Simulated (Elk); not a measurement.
Read the following structure.

```cif
data_structure
_symmetry_space_group_name_H-M 'P 1'
_symmetry_Int_Tables_number 1
_cell_length_a 2.4874
_cell_length_b 2.4874
_cell_length_c 4.0633
_cell_angle_alpha 90.000
_cell_angle_beta 90.000
_cell_angle_gamma 120.000
_cell_volume 21.77
loop_
_atom_site_label
_atom_site_type_symbol
_atom_site_fract_x
_atom_site_fract_y
_atom_site_fract_z
_atom_site_occupancy
Co1 Co 0.66667 0.33333 0.25986 1
Co2 Co 0.33333 0.66667 0.74014 1
```

### Summarise the structure in words.

The element is cobalt. It belongs to space group P-3m1 (No. 164) and has a primitive hexagonal lattice. The cell holds two atoms. Each Co atom is coordinated by twelve Co in an anticuboctahedral arrangement at 2.42 to 2.55 Å. The bonds build a three-dimensional framework.

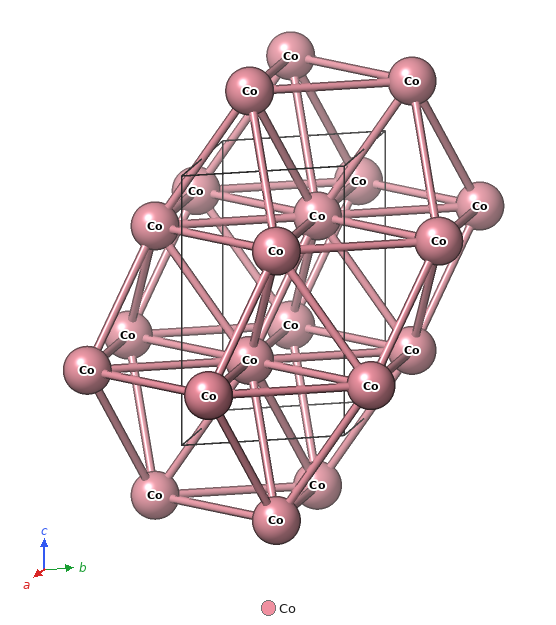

Shown here is a ball-and-stick view of the crystal, taken slightly off an axis. The conventional unit cell is outlined; an atom on or near a face, edge or corner is repeated at each equivalent position. Neighbours across the faces are drawn wherever a bond reaches them. Colours: cobalt pink.

Its origin is a structure listed in the Materials Project. The cell was then strained or its atoms displaced on purpose. It was run through Elk as a DFT input.

The Elk run behind this (2 atoms in its input) took 6.5 min of wall time on one thread (processor not recorded). Command: `OMP_NUM_THREADS=1 elk`.
